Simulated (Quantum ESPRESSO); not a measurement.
Ag: relaxation of cell and atoms

System: Ag (Fm-3m, 1 atom in the cell).
Method: Kohn-Sham DFT of a periodic cell, RGE2, spin-orbit coupling, PseudoDojo 0.4 FR PBE stringent, no spin polarisation (Quantum ESPRESSO 7.5).

The structure derives from an entry of the Crystallography Open Database.

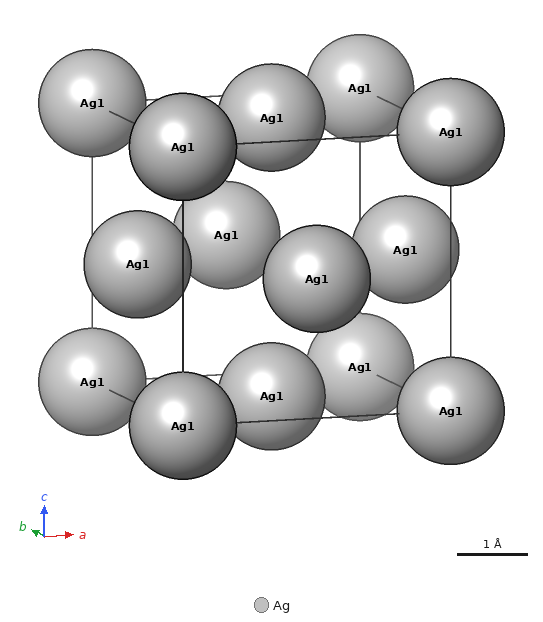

Figure 1. The structure as given in the input (spheres-only view of the cell 4 times as large as that of the calculation, set on its symmetry axes, seen slightly off an axis; atoms are numbered from 1 in the order of the input).

### The input
```python
import numpy as np
from ase.calculators.espresso import Espresso, EspressoProfile
from ase.io import read

atoms = read('Ag.cif')

input_data = {
    'control': {'calculation': 'scf', 'prefix': 'pwscf', 'outdir': './tmp', 'tprnfor': True, 'tstress': True, 'disk_io': 'low'},
    'system': {'ecutwfc': 82.0, 'nbnd': 32, 'input_dft': 'XC-000I-000I-142L-143L-000I-000I', 'occupations': 'smearing', 'smearing': 'mv', 'degauss': 0.01469973, 'noncolin': True, 'lspinorb': True, 'nosym': True},
    'electrons': {'conv_thr': 2e-10, 'electron_maxstep': 120, 'mixing_beta': 0.5, 'mixing_mode': 'local-TF'},
}
pseudopotentials = {'Ag': 'Ag.upf'}
profile = EspressoProfile(command='pw.x', pseudo_dir='pseudo')
dft = Espresso(profile=profile, input_data=input_data, pseudopotentials=pseudopotentials, kpts=(6, 6, 6), koffset=(0, 0, 0))
atoms.calc = dft

from ase.optimize import BFGS
from ase.filters import FrechetCellFilter
done = BFGS(FrechetCellFilter(atoms), trajectory='opt.traj').run(fmax=0.02, steps=30)
print('converged', done)
print('cell (A)', np.round(atoms.cell.cellpar(), 5))
print(f'energy {atoms.get_potential_energy():.8f} eV')
print('forces (eV/A)')
print(np.round(atoms.get_forces(), 6))
print('stress (eV/A^3, Voigt)')
print(np.round(atoms.get_stress(), 8))
print(f'Fermi level {dft.get_fermi_level():.4f} eV')
```

### File Ag.cif
```
data_Ag
_cell_length_a 2.88888475
_cell_length_b 2.88888475
_cell_length_c 2.88888475
_cell_angle_alpha 60.00000000
_cell_angle_beta 60.00000000
_cell_angle_gamma 60.00000000
_space_group_name_H-M_alt 'P1'
_space_group_name_Hall 'P 1'
_space_group_IT_number 1
loop_
_space_group_symop_operation_xyz
'x,y,z'
loop_
_atom_site_label
_atom_site_type_symbol
_atom_site_symmetry_multiplicity
_atom_site_Wyckoff_symbol
_atom_site_fract_x
_atom_site_fract_y
_atom_site_fract_z
_atom_site_occupancy
Ag1 Ag 1 a 0.0000000000 0.0000000000 0.0000000000 1
```

Launched with:
```bash
OMP_NUM_THREADS=1 python run.py
```

### The program's output
```
Step          Energy          fmax
BFGS:    0    -4212.169487        0.036612
BFGS:    1    -4212.169574        0.018201
converged True
cell (A) [ 2.8904  2.8904  2.8904 60.     60.     60.    ]
energy -4212.16957360 eV
forces (eV/A)
[[0. 0. 0.]]
stress (eV/A^3, Voigt)
[-0.00106598 -0.00106598 -0.00106598 -0.          0.          0.        ]
Fermi level 17.1790 eV
```

### Key numbers

```tsv
quantity	value
outcome	converged
space group (tolerance 0.01 Å)	Fm-3m (225)
electrons treated	19
free energy	−4212.1699 eV
Fermi energy	17.179 eV
gap on the k-point mesh	none (metallic)
pressure	0.17 GPa
final volume	17.07 Å³
largest force (length of the vector) at the end	under 0.001 eV/Å
final cell	a = 2.890 Å, b = 2.890 Å, c = 2.890 Å, α = 60.00°, β = 60.00°, γ = 60.00°
hardware	1 thread of Intel Xeon @ 2.60GHz (Ice Lake), 24 GiB of memory available, shared host
wall time	2.6 min
peak memory	0.22 GiB
```

Settings noted for this run: mixing_mode set to local-TF; nosym set to true. Further notes kept with the run: potentials made for another functional. Points of doubt noted for this run: coarse mesh; potentials made for another functional.
